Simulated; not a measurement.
**Ga2O3: density, localisation and related maps**

Input file:

```
crystal:
  lattice:
    - [1.3813980986, -4.5912702224, 0.0]
    - [1.3813980986, 4.5912702224, 0.0]
    - [0.0, 0.0, 7.0518798325]
  atoms:
    - { symbol: Ga, position: [0.2486493971, 0.7513506029, 0.75] }
    - { symbol: Ga, position: [0.7513506029, 0.2486493971, 0.25] }
    - { symbol: Ga, position: [0.0, 0.0, 0.0] }
    - { symbol: Ga, position: [0.0, 0.0, 0.5] }
    - { symbol: O, position: [0.3613811282, 0.6386188718, 0.4259544244] }
    - { symbol: O, position: [0.6386188718, 0.3613811282, 0.5740455756] }
    - { symbol: O, position: [0.6386188718, 0.3613811282, 0.9259544244] }
    - { symbol: O, position: [0.3613811282, 0.6386188718, 0.0740455756] }
    - { symbol: O, position: [0.1045231187, 0.8954768813, 0.25] }
    - { symbol: O, position: [0.8954768813, 0.1045231187, 0.75] }
basis:
  ecutwfc: 420
kpoints:
  mp_grid: { grid: [10, 10, 4] }
hamiltonian:
  xc: lda
scf:
  occupations: { method: gaussian, width: 0.05 }
output:
  forces: true
  stress: true
  eigenvalues: true
  write_density: true
  write_potential: true
  elf: true
  volumetric_format: npy
```

Command:

```sh
dft run input.yaml --threads 2 --pin off --max-ram 5120MiB --backend cpu --events-out ev --progress --plain --runs-dir out
```

Below, planes, directions and counts refer to the conventional cell (a = 2.76 Å, b = 9.18 Å, c = 7.05 Å, α = 90.00°, β = 90.00°, γ = 90.00°).

Space group Cmcm; a cell that goes back to a database of computed crystals (as listed there, or changed since), not necessarily the ambient phase.

These are results of DFT LDA, scalar-relativistic, plane waves, PAW, not measurements.

Core electrons are frozen (PAW), and the valence fields are smoothed inside the atomic spheres.

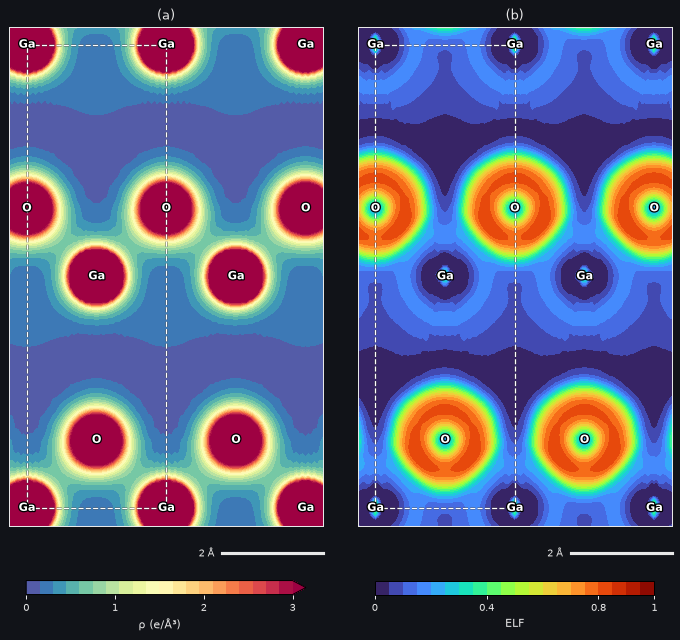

Figure 1. (a) valence electron density; (b) ELF on the (001) plane of the conventional cell.

What do the fields say about this system?

- The plane passes through Ga and O nuclei.
- Ga–O (1.93 Å): ρ is about 0.71 e/Å³ halfway; the ELF peaks at about 0.85 in the valence shell of O, 0.6 Å from its nucleus, and is about 0.35 at the midpoint.
- Between the atoms the lowest density in this plane is 0.05 e/Å³.

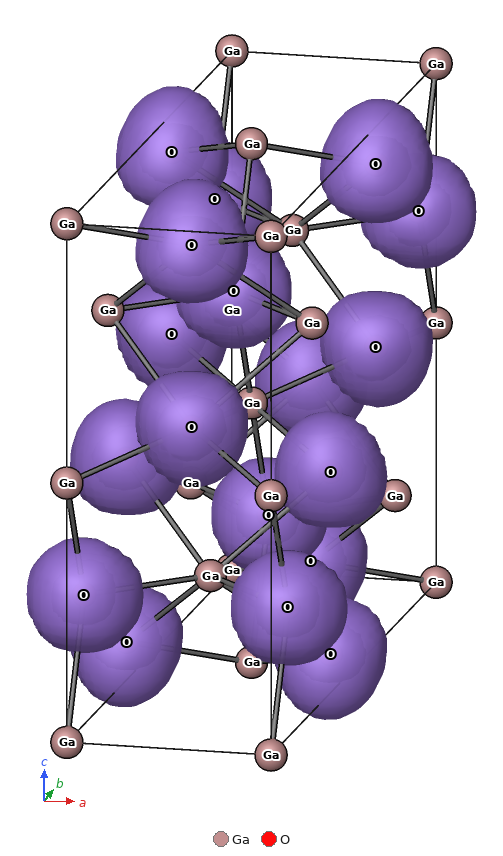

Figure 2. Isosurface of the electron localisation function at 0.75 (purple), seen slightly off an axis. Core shells and regions of very low density are left out. Sticks mark near contacts.

Describe the localisation domains.

At this value the surface marks out twelve regions wrapped around O (the valence shell of each), counted in one cell of 20 atoms. Any copies at cell faces, edges or corners count once. Along the contacts the grid gives the following. Ga–O (2.01 Å): the ELF peaks at about 0.85 in the valence shell of O, 0.6 Å from its nucleus, and is about 0.30 at the midpoint.

Does the calculation make it a metal, or give it a gap?

It is gapped, with a Kohn–Sham gap of 1.8 eV on the k-point mesh, an upper bound to the gap of this method.

The LDA single point behind this (10 atoms in its input) took 13 s on 2 threads of AMD EPYC 7R43 (Zen 3), with a peak memory of 0.66 GiB. The host was shared with other jobs. The program was a development build.
